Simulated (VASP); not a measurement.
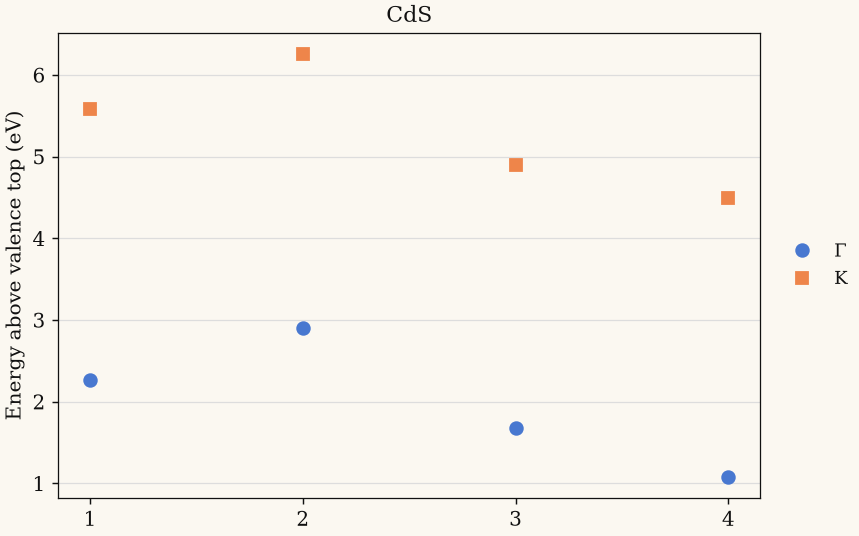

Lowest conduction level at each named k point, counted from the valence-band top at Γ, by several methods on one cell of wurtzite CdS, space group P6_3mc, 4 atoms in the cell; a = 4.131 Å, c = 6.725 Å (hexagonal axes). All runs are without spin-orbit coupling and carry no moments.

### Which column is which method? They are PBE0, PBEsol, r2SCAN and HSE06.

1 is HSE06; 2 is PBE0; 3 is r2SCAN; 4 is PBEsol.

| method | program | Γ (eV) | K (eV) |
| --- | --- | --- | --- |
| PBEsol | VASP | 1.08 | 4.50 |
| r2SCAN | VASP | 1.68 | 4.90 |
| HSE06 | VASP | 2.27 | 5.59 |
| PBE0 | VASP | 2.90 | 6.26 |

### Does HSE06 shift these levels rigidly from PBEsol?

The shifts are +1.19 eV at Γ and +1.09 eV at K: a spread of 0.10 eV on a mean of 1.14 eV, so one shift describes them well.

Settings. PBEsol: VASP PAW PBE potentials, release 64 (Cd, S), 9×9×4 k mesh, 600 eV cutoff, Gaussian smearing of 0.03 eV (VASP). r2SCAN: VASP PAW PBE potentials, release 64 (Cd, S), 9×9×4 k mesh, 520 eV cutoff, Gaussian smearing of 0.03 eV (VASP). HSE06: VASP PAW PBE potentials, release 64 (Cd, S), 6×6×3 k mesh, 520 eV cutoff, Gaussian smearing of 0.03 eV (VASP 6.6.1). PBE0: VASP PAW PBE potentials, release 64 (Cd, S), 6×6×3 k mesh, 520 eV cutoff, Gaussian smearing of 0.03 eV (VASP 6.6.1).

These are four of the 5 methods that were run on this cell. The PAW data sets were made with another functional. The cell was relaxed beforehand with PBEsol. LDA, GGA and most meta-GGA functionals understate gaps. HSE06 and PBE0: the k mesh is thin for exact exchange.

Wall-clock times with 4 atoms in the input: PBEsol cell relaxation, 42 s on 4 MPI ranks; r2SCAN band structure, 8.5 min on one MPI rank; PBE0 band structure, 27 min on 4 MPI ranks; HSE06 band structure, 27 min on 4 MPI ranks. They ran on Intel Xeon 6975P-C (Granite Rapids) or Intel Xeon Platinum 8488C (Sapphire Rapids). Launch command of the longest: `mpirun -np 4 vasp_std > vasp.out`. This isn't a like-for-like benchmark. The hosts were shared with other jobs, which can slow a run.
